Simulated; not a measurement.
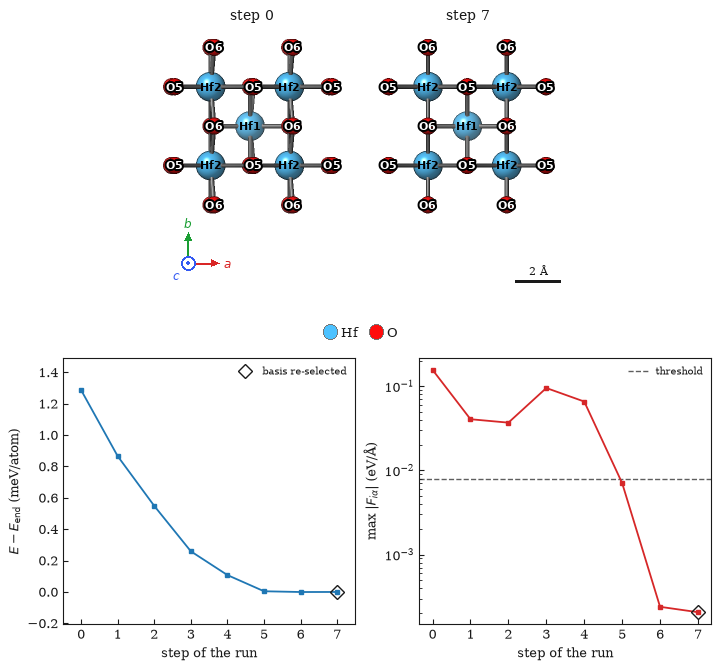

First and last geometry of a relaxation of a crystal of HfO2 (set up in Pmn2_1), with the history of the run. The picture is a ball-and-stick view of the cell of the calculation, seen along the c axis.

Case: mode 4 (59.8 1/cm) frozen in at 0.15 Å; cell and atoms relaxed.

Level of theory: DFT r2SCAN, scalar-relativistic, plane waves, PAW.

Input file:
```yaml
crystal:
  lattice:
    - [3.5768243321, 0.0, 0.0]
    - [0.0, 3.5768243321, 0.0]
    - [0.0, 0.0, 5.2026739521]
  atoms:
    - { symbol: Hf, position: [0.4961856189, 0.5, 0.5] }
    - { symbol: Hf, position: [-0.0038143811, 0.0, 0.0] }
    - { symbol: O, position: [0.0006173464, 0.5, 0.6961635346] }
    - { symbol: O, position: [0.5006173464, 0.0, 0.8038364654] }
    - { symbol: O, position: [0.5419366416, 0.0, 0.3038364654] }
    - { symbol: O, position: [0.0419366416, 0.5, 0.1961635346] }
basis:
  ecutwfc: 500
kpoints:
  mp_grid: { grid: [6, 6, 6] }
hamiltonian:
  xc: r2scan
scf:
  occupations: { method: gaussian, width: 0.05 }
output:
  forces: true
  stress: true
  eigenvalues: true
relax:
  adjacent_minimum: "off"
  f_tol: 0.008
  max_steps: 80
  cell: { stress_tol: 0.08 }
```

Launched with:
```bash
dft run input.yaml --threads 2 --pin off --max-ram 5120MiB --backend cpu --events-out ev --progress --plain --runs-dir out
```

### Read the history and describe the run.

It converged. The largest moves, 0.10 Å, are those of O5 and O6. O5 goes along −a. Largest moves by element: O 0.10 Å, Hf 0.06 Å. The cell stays as it was. Among the contacts that change: Hf1–O6 2.512 → 2.386 Å, Hf1–O6 (another image) 2.267 → 2.387 Å, Hf1–O3 2.073 → 2.059 Å, Hf1–O3 (another image) 2.045 → 2.059 Å. Among the angles between lasting bonds that change: Hf1–O5–Hf2 104.4° → 109.2°, Hf1–O5–Hf2 113.7° → 109.1°. The space group (tolerance 0.01 Å) goes from Pmn2_1 (No. 31) to P4_2/nmc (No. 137). After 6 accepted moves (7 points after the start) the energy has fallen by 1.3 meV per atom. The largest force component goes from 0.16 to 0.00021 eV/Å. The pressure goes from 0.19 to 0.00 GPa. The SCF was repeated once at an unchanged geometry on a basis and grid sized afresh for the cell, which shifted the energy by less than 0.05 meV per atom at most. The run took 3.4 min on 2 threads of Intel(R) Xeon(R) Platinum 8259CL CPU @ 2.50GHz (Skylake/Cascade Lake), on a shared host, peak memory 0.62 GiB.
